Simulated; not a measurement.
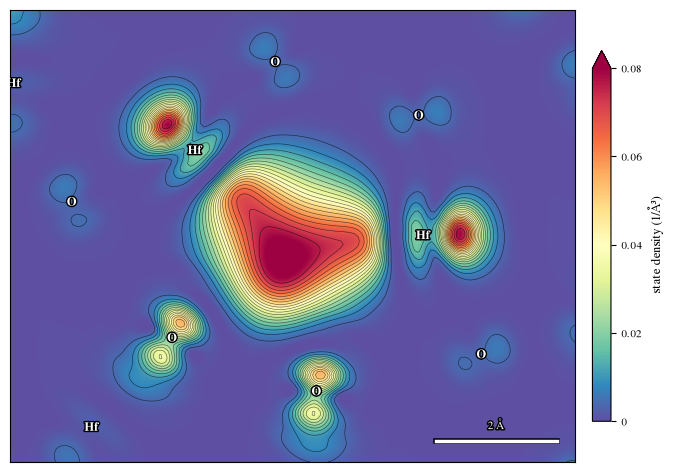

Figure 1: An oxygen vacancy in HfO2 (48-site supercell, relaxed). Density of the Kohn–Sham states between −0.85 and −0.67 eV from the Fermi level (set midway between the highest filled and lowest empty level), scaled to one electron: a map on a plane through the defect site (centre) and two of its neighbours; periodic copies of the defect may show near the edges.

Host space group P2_12_12; k mesh 2×2×2, Gaussian smearing of 0.05 eV; spin-polarised. The host cell comes from a database of computed structures, not from a measurement. Periodic copies of the defect are only 8.7 Å apart, so its states may overlap. The defect started at one place with small seeded moments; other sites and spin states weren't tried.

Method: DFT PBE, scalar-relativistic, plane waves, PAW.

The plotted fields are those of the smooth pseudo-waves, so they aren't physical inside the PAW spheres.

Is this a localised defect state, and where does it sit?

The summed density of these states has much of its density in the empty site itself. Atomic cells share that density out among the neighbours: about 60 % lies on the four atoms within 2.2 Å of the site, out of 47. The largest shares are on four Hf atoms 2.2 Å from the site (60 % together).
Projected on a minimal set of atomic orbitals, a measure other than the cells, its character is Hf 5d (70 %), O 2p (20 %) and Hf 6s (10 %).
The window holds 2 spin-orbitals, filled.
The perfect supercell's gap on this k mesh is 3.9 eV (semilocal functionals narrow gaps, and a coarse mesh can miss the band edges).

Run times: 20 min (state densities), 50 s (perfect supercell) and 7 min (neutral defect), on 4 threads of Arm Neoverse N1 (shared host).
